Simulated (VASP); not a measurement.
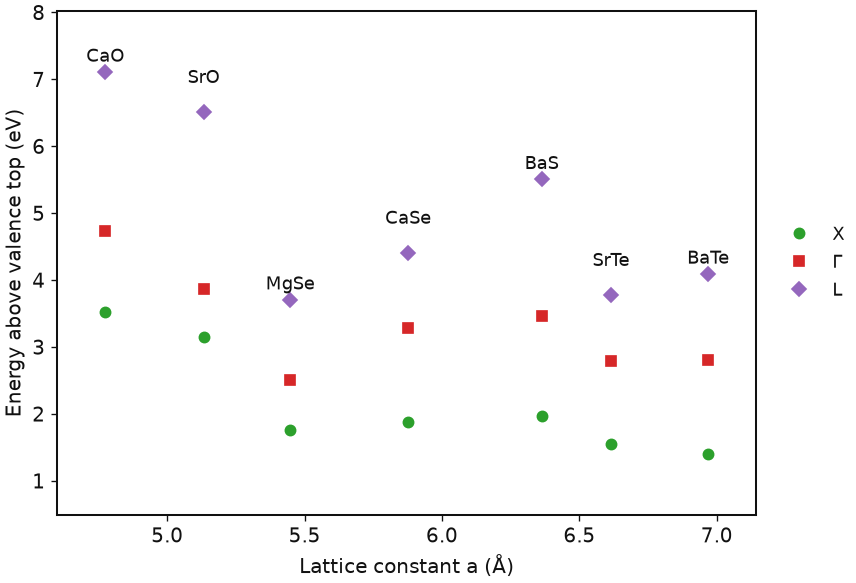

Lowest conduction level at each named k point, counted from the valence-band top at Γ, for seven rocksalt crystals against the lattice constant, each in the cell that this method relaxed. All by VASP with PBEsol, without spin-orbit coupling, no moments; potentials: VASP PAW PBE potentials, release 64 (Ca_sv, O) (CaO); VASP PAW PBE potentials, release 64 (Sr_sv, O) (SrO); VASP PAW PBE potentials, release 64 (Mg, Se) (MgSe); VASP PAW PBE potentials, release 64 (Ca_sv, Se) (CaSe); VASP PAW PBE potentials, release 64 (Ba_sv, S) (BaS); VASP PAW PBE potentials, release 64 (Te, Sr_sv) (SrTe); VASP PAW PBE potentials, release 64 (Ba_sv, Te) (BaTe).

Does the value at Γ follow the lattice constant?

Loosely: it tends to fall by about 0.6 eV per Å (correlation −0.67). That rests on CaO alone: without it the correlation is −0.40. More than one element changes from compound to compound, so size isn't the only cause. The lowest value is 2.51 eV (MgSe) and the highest 4.73 eV (CaO).

With the valence top at Γ, which of these have their lowest conduction level there too?

Not one of them; CaO has it at X, SrO has it at X, MgSe has it at X, CaSe has it at X, BaS has it at X, SrTe has it at X and BaTe has it at X.

```csv
compound,a (Å),k mesh,X (eV),Γ (eV),L (eV)
CaO,4.775,10×10×10,3.53,4.73,7.11
SrO,5.133,10×10×10,3.15,3.86,6.51
MgSe,5.448,8×8×8,1.76,2.51,3.71
CaSe,5.877,8×8×8,1.88,3.29,4.41
BaS,6.363,8×8×8,1.96,3.46,5.51
SrTe,6.615,8×8×8,1.55,2.79,3.78
BaTe,6.969,8×8×8,1.40,2.81,4.09
```

The PAW data sets were made with another functional. LDA, GGA and most meta-GGA functionals understate gaps. Spin-orbit coupling is left out, which matters for Ba, Te and Se. MgSe, BaS and BaTe: the cell was derived from a database entry in an earlier step, so it needn't be the measured one. SrO: the relaxation stopped at its first step, so nothing moved.

Timing: 7 timed runs behind this (PBEsol cell relaxation; inputs of 2 atoms) took 14 to 99 s of wall time each (median 32 s), on one MPI rank of various AMD EPYC and Intel Xeon processors. Launch command: `mpirun -np 1 vasp_std > vasp.out`. The hosts were shared with other jobs, which can slow a run.
